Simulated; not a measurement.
# A series of single points on In3SbTe2

System: In3SbTe2 (Immm, 6 atoms in the cell).
Method: Kohn-Sham DFT of a periodic cell, PBE, built-in PAW, no spin polarisation.

The 6 runs differ only in the geometry, by an even scaling of the cell at fixed fractional positions. The structure derives from a Materials Project entry.

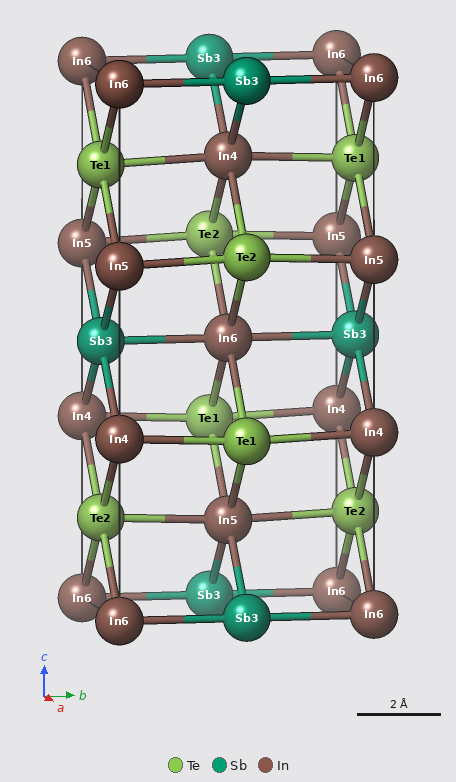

Figure 1. The structure of run 4 (ball-and-stick view of the cell 2 times as large as that of the calculation, set on its symmetry axes, seen slightly off an axis; atoms are numbered from 1 in the order of the input).

### Input of run 4
```yaml
crystal:
  lattice:
    - [-2.2516891734, 3.1467237292, 6.5559243298]
    - [2.2516891734, -3.1467237292, 6.5559243298]
    - [2.2516891734, 3.1467237292, -6.5559243298]
  atoms:
    - { symbol: Te, position: [0.82873, 0.32873, 0.5] }
    - { symbol: Te, position: [0.17127, 0.67127, 0.5] }
    - { symbol: Sb, position: [0.5, 0.0, 0.5] }
    - { symbol: In, position: [0.339038, 0.339038, 0.0] }
    - { symbol: In, position: [0.660962, 0.660962, 0.0] }
    - { symbol: In, position: [0.0, 0.0, 0.0] }
hamiltonian:
  xc: pbe
  pseudopotentials: { kind: paw }
kpoints:
  mp_grid: { grid: [7, 7, 7] }
scf:
  occupations: { method: fermi_dirac, width: 0.05 }
output:
  forces: true
  stress: true
  eigenvalues: true
```

Command:
```bash
dft run input.yaml --threads 2 --pin off --max-ram 5120MiB --backend cpu --events-out ev --progress --plain --runs-dir out
```

Lattice vectors (Å) and fractional positions of run 4:
```
  -2.251689    3.146724    6.555924
   2.251689   -3.146724    6.555924
   2.251689    3.146724   -6.555924
Te  0.828730  0.328730  0.500000
Te  0.171270  0.671270  0.500000
Sb  0.500000  0.000000  0.500000
In  0.339038  0.339038  0.000000
In  0.660962  0.660962  0.000000
In  0.000000  0.000000  0.000000
```

Run 2 differs from it as follows:
```diff
-    - [-2.2516891734, 3.1467237292, 6.5559243298]
-    - [2.2516891734, -3.1467237292, 6.5559243298]
-    - [2.2516891734, 3.1467237292, -6.5559243298]
+    - [-2.2218619638, 3.1050403611, 6.4690806695]
+    - [2.2218619638, -3.1050403611, 6.4690806695]
+    - [2.2218619638, 3.1050403611, -6.4690806695]
```

### Results, with one run withheld

| run | volume per atom (Å³) | free energy per atom, from the lowest run given (meV) | pressure (GPa) |
| --- | --- | --- | --- |
| 1 | 28.539 | 13.43 | 2.78 |
| 2 | 29.753 | ? | ? |
| 3 | 30.361 | 0.00 | −0.23 |
| 4 | 30.968 | 2.40 | −1.02 |
| 5 | 31.575 | 7.59 | −1.71 |
| 6 | 32.182 | 15.25 | −2.32 |

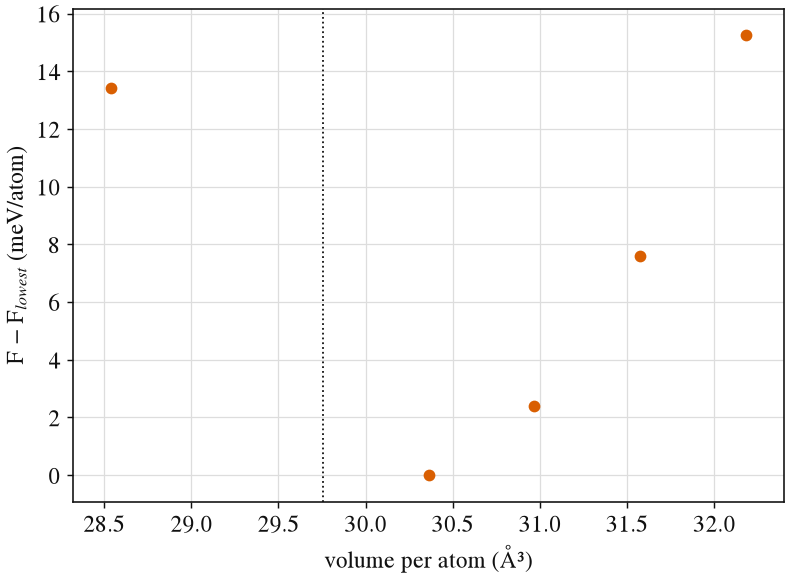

Figure 2. Free energy per atom of the runs given; the dotted line marks run 2.

Estimate the energy of run 2 from the others.

A cubic polynomial in V^(−2/3) (the Birch–Murnaghan form), fitted to the 5 runs given, misses them by under 0.01 meV per atom. With x = V^(−2/3) − 0.10204 Å⁻², it reads F = 0.88887 − 1847.4 x + 8.3802e+05 x² + 4.4241e+06 x³ (meV per atom). At run 2 it gives 0.76 meV per atom, and the run itself gives 0.76. The slope of the fit gives a pressure −dF/dV of 0.65 GPa there, and the run prints 0.65 GPa. The fit has its minimum at 30.193 Å³ per atom, where V d²F/dV² gives 42.8 GPa. Cell shape and fractional positions are held, so this is the stiffness under even scaling; the relaxed bulk modulus wasn't computed.

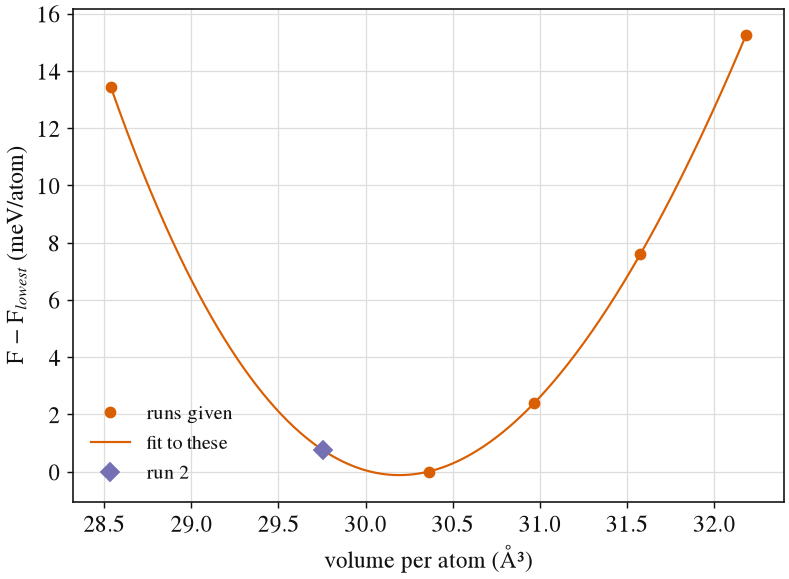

Figure 3. The fit and the withheld run.

### Output, shortened to warnings, some set-up lines, iterations and results (run 2)
```
Basis set: ecut = 420 eV, 3513 PW (Γ), FFT grids on a1+a3, a2+a3, a3, exchange–correlation on 90×60×108 points (8 copies of the dense FFT grid, shifted against one another)
Symmetry: 8 space group operations
k-points: 64 of 343
Initial density: superposition of atomic densities (neutral atoms: chi_scale 0, normalization atom), corrected by the library's trained network
[...]
SCF iter   1: F=—  HF=-37239.218566 eV  |F-HF|=—  |Δ(HF+E_count)|=         —  Δρ=1.24e-3  dr2=7.65e-3  ethr=1.77e-3  ⟨swp⟩=7.5  Hψ=13155  notcnv=0  defer=42
SCF iter   2: F=—  HF=-37239.212416 eV  |F-HF|=—  |Δ(HF+E_count)|=   6.15e-3  Δρ=8.33e-4  dr2=3.34e-3  ethr=8.90e-6  ⟨swp⟩=2.0  Hψ=5796  notcnv=0  defer=95
SCF iter   3: F=—  HF=-37239.212144 eV  |F-HF|=—  |Δ(HF+E_count)|=   2.72e-4  Δρ=4.88e-4  dr2=4.20e-4  ethr=3.88e-6  ⟨swp⟩=2.0  Hψ=4995  notcnv=0  defer=95
SCF iter   4: F=—  HF=-37239.212063 eV  |F-HF|=—  |Δ(HF+E_count)|=   8.02e-5  Δρ=2.66e-4  dr2=9.42e-5  ethr=4.88e-7  ⟨swp⟩=3.0  Hψ=5084  notcnv=0  defer=95
SCF iter   5: F=—  HF=-37239.212017 eV  |F-HF|=—  |Δ(HF+E_count)|=   4.66e-5  Δρ=6.11e-5  dr2=8.14e-6  ethr=1.10e-7  ⟨swp⟩=2.1  Hψ=5107  notcnv=0  defer=95
SCF iter   6: F=—  HF=-37239.212019 eV  |F-HF|=—  |Δ(HF+E_count)|=   2.46e-6  Δρ=4.37e-5  dr2=2.41e-6  ethr=9.47e-9  ⟨swp⟩=2.1  Hψ=4471  notcnv=0  defer=95
SCF iter   7: F=—  HF=-37239.212019 eV  |F-HF|=—  |Δ(HF+E_count)|=   5.90e-7  Δρ=1.37e-5  dr2=2.63e-7  ethr=2.80e-9  ⟨swp⟩=2.0  Hψ=4784  notcnv=0  defer=95
SCF iter   8: F=-37239.212019 eV  HF=-37239.212019 eV  |F-HF|=1.31e-9  |Δ(HF+E_count)|=   4.44e-8  Δρ=1.39e-6  dr2=4.61e-9  ethr=1.16e-10  ⟨swp⟩=11.3  Hψ=15367  notcnv=0
SCF 1 converged in 8 iterations: F = -37239.212019 eV  dr2 = 4.61e-9
SCF converged after 8 iterations
Free energy (F): -37239.212019 eV
Harris-Foulkes:  -37239.212019 eV  (|F-HF|=1.31e-9)
Internal energy: -37239.196363 eV  (E = F + TS)
E sigma→0 (E₀):  -37239.204191 eV
Entropy (-TS):   -0.015656 eV (-2.609 meV/atom)
Fermi energy:    9.350082 eV
--- Per-component energies (eV) ---
  E_band       = -781.618922
  E_kinetic    = 1292.528039
  E_local      = -7459.959289  (includes V_loc(G=0)·N_el)
  E_nonlocal   = 842.733796
  E_hartree    = 3652.476685
  E_xc         = -1033.095354
  E_vxc        = -602.336370  (∫ρ·V_xc dr)
  E_paw        = -26361.662474  (= ΣΔE_a)
  E_vpaw       = -2159.539312  (= ΣTr[D̂ρ^β])
  E_aug_tail   = -0.000289  (compensation charges beyond the density's cutoff)
  E_ewald      = -8172.217478
  E_smearing   = -0.015656  (= −TS)
  E_closure    = 0.000000  (closes the sum)
  Σ components = -37239.212019   (vs F -37239.212019, Δ=0.00e0)
--- Forces (eV/Å), atoms counted from 1 ---
  atom   1  Te     0.00000000     0.00000000     0.02062238
  atom   2  Te     0.00000000     0.00000000    -0.02062238
  atom   3  Sb     0.00000000     0.00000000    -0.00000000
  atom   4  In     0.00000000     0.00000000     0.10537217
  atom   5  In     0.00000000     0.00000000    -0.10537217
  atom   6  In     0.00000000     0.00000000    -0.00000000
  max |Σ_I F_I| component: 1.39e-17 eV/Å
--- Stress (GPa, compression-positive) ---
        0.141397       0.000000       0.000000
        0.000000       0.397089       0.000000
        0.000000       0.000000       1.411948
  P = ⅓ Tr σ = 0.6501 GPa (6.501 kbar)
```

Run times: 6 timed runs behind this (PBE single point; inputs of 6 atoms) took 19 to 25 s of wall time each (median 22 s), on 2 threads of Intel Xeon at 2.7 GHz. The hosts were shared, so the times are rough. The program was a development build.
